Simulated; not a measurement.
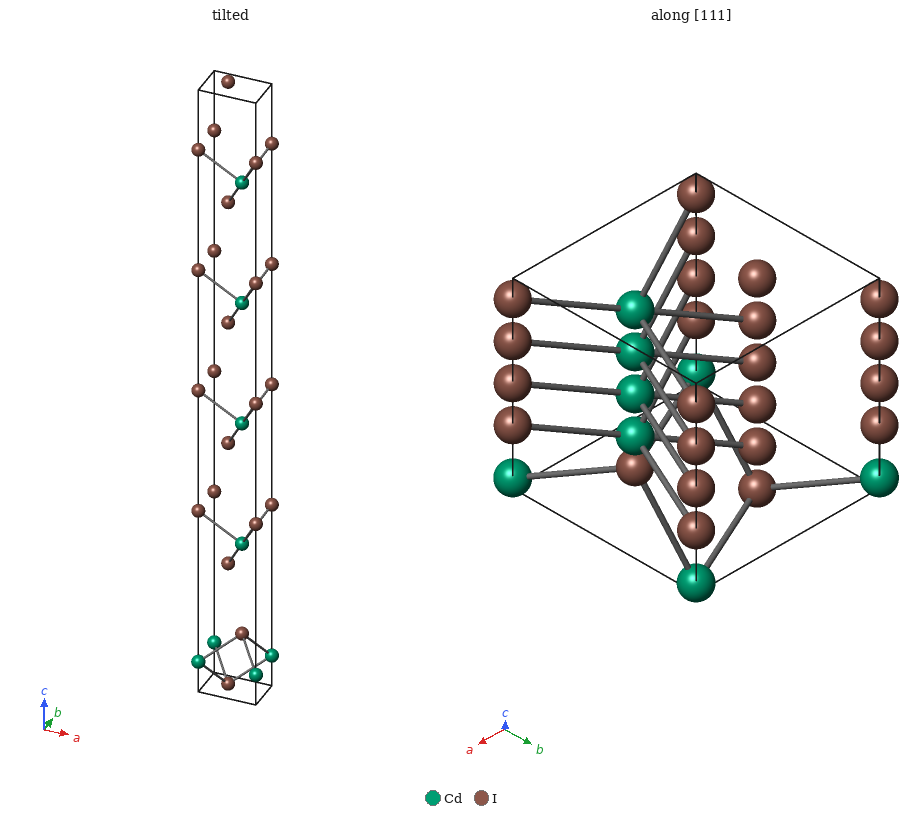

This ball-and-stick model is shown slightly off an axis and along [111]. The frame is the conventional unit cell; atoms at its boundary are shown with their periodic copies.

Explain the picture.

The material is CdI2. The symmetry is that of P3m1 (No. 156), on a primitive hexagonal lattice. It has 15 atoms to the cell (5 Cd, 10 I). Each Cd has six I in an octahedral arrangement. Each I atom has three Cd in a trigonal pyramidal arrangement around it. The contacts within bonding distance build CdI2 layers parallel to (001).

The structure comes from a structure based on an entry of the Materials Project. The final geometry of a relaxation with DFT PBE+D3(BJ), scalar-relativistic, plane waves, PAW is shown.

The PBE+D3(BJ) cell relaxation behind this (15 atoms in its input) took 48 min of wall time on one thread of Arm Neoverse N1. The host was shared, and the program was a development build.
